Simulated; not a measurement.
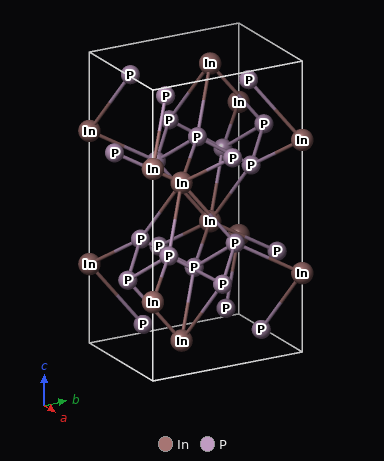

The image is a ball-and-stick drawing of a crystal, viewed slightly off an axis. One conventional unit cell is framed, with atoms on its boundary repeated. Cell: a = 7.52 Å, b = 7.52 Å, c = 10.18 Å, α = 90.00°, β = 90.00°, γ = 120.00°.

The model was built from a structure as deposited in the Crystallography Open Database. Earlier steps of the study may have refined or changed the cell and positions. It went into a calculation with the program.

### State composition, symmetry and coordination.

It has the composition InP3. Its lattice is rhombohedral (trigonal R), its space group R-3m (No. 166). The cell holds 24 atoms (6 In, 18 P), Z = 6. Each In atom has six P at about 2.7 to 2.9 Å around it. P bonds to two In and two P (about 2.7 to 2.9 Å to In, 2.2 Å to P). The bonds build a three-dimensional framework.

Computed with DFT r2SCAN, scalar-relativistic, plane waves, PAW. Settings: a cutoff energy of 500 eV, k-points about 0.19 Å⁻¹ apart, Gaussian smearing of 0.1 eV, no spin polarisation.

### What does the calculation say: metal or gapped?

A metal: bands cross the Fermi level.

### What charge does Bader's analysis assign to each element?

In +0.97 e; P -0.32 e.

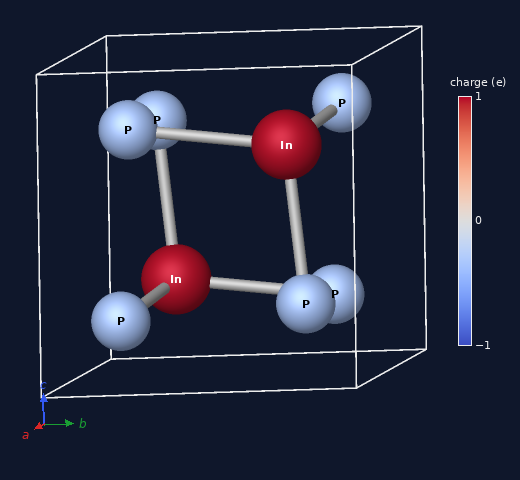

The atoms coloured by those charges. The run's cell of 8 atoms is drawn, so axes and origin can differ from the first picture.

### Is the structure relaxed at this level of theory?

No. The largest force is 0.21 eV/Å, on P. The pressure is -1.5 GPa, so the cell would contract.

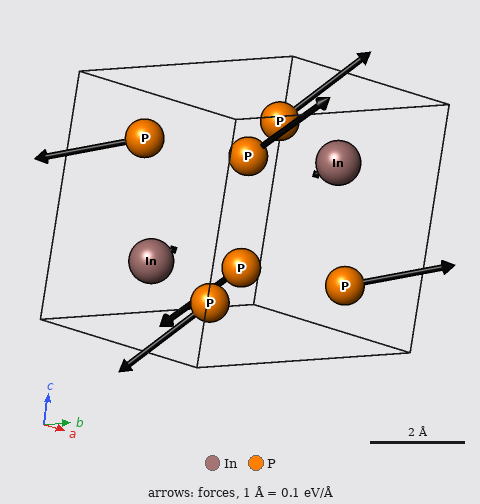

The forces as arrows. The run's cell of 8 atoms is drawn, so axes and origin can differ from the first picture.

Run time: the r2SCAN single point behind this (8 atoms in its input) took 2.4 min of wall time on one thread of Intel Xeon Platinum 8488C (Sapphire Rapids), with a peak memory of 1.1 GiB. The command was `dft run input.yaml --threads 1 --pin off --max-ram 2560MiB --backend cpu --events-out ev --progress --plain --runs-dir out`. The host was shared, and the program was a development build.
